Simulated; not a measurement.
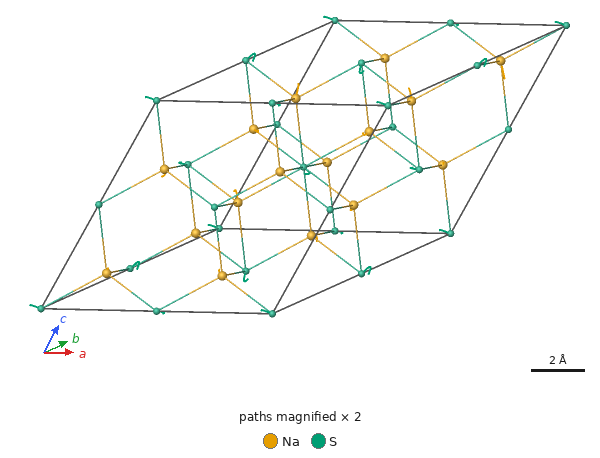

A Born-Oppenheimer molecular dynamics run of a 24-atom cell of Na$_{2}$S (built on the measured structure type), 60 fs long. Lines trace each atom's path, in the colour of its element; spheres stand at the starting positions. The excursions are magnified 2 times. Seen from a free direction in the reduced simulation cell.

Method: DFT, PBEsol, plane waves, PAW. Settings: plane-wave cutoff 420 eV; k-point mesh 2 × 2 × 2; Fermi-Dirac smearing 0.052 eV; Nosé-Hoover thermostat (NVT); set temperature 600 K; time step 3 fs.

Question: Describe the motion.

Answer: Root-mean-square distances from the starting positions over the second half, with the common drift of all atoms taken out: Na 0.23 Å, S 0.19 Å. The run lasts only 60 fs, too short to tell vibration from diffusion.

The PBEsol dynamics run behind this (24 atoms in its input) took 3.7 min of wall time on 4 threads of Intel Xeon at 2.5 GHz (Skylake/Cascade Lake), with a peak memory of 1.9 GiB. The host was shared, so the time is rough. The program was a development build.
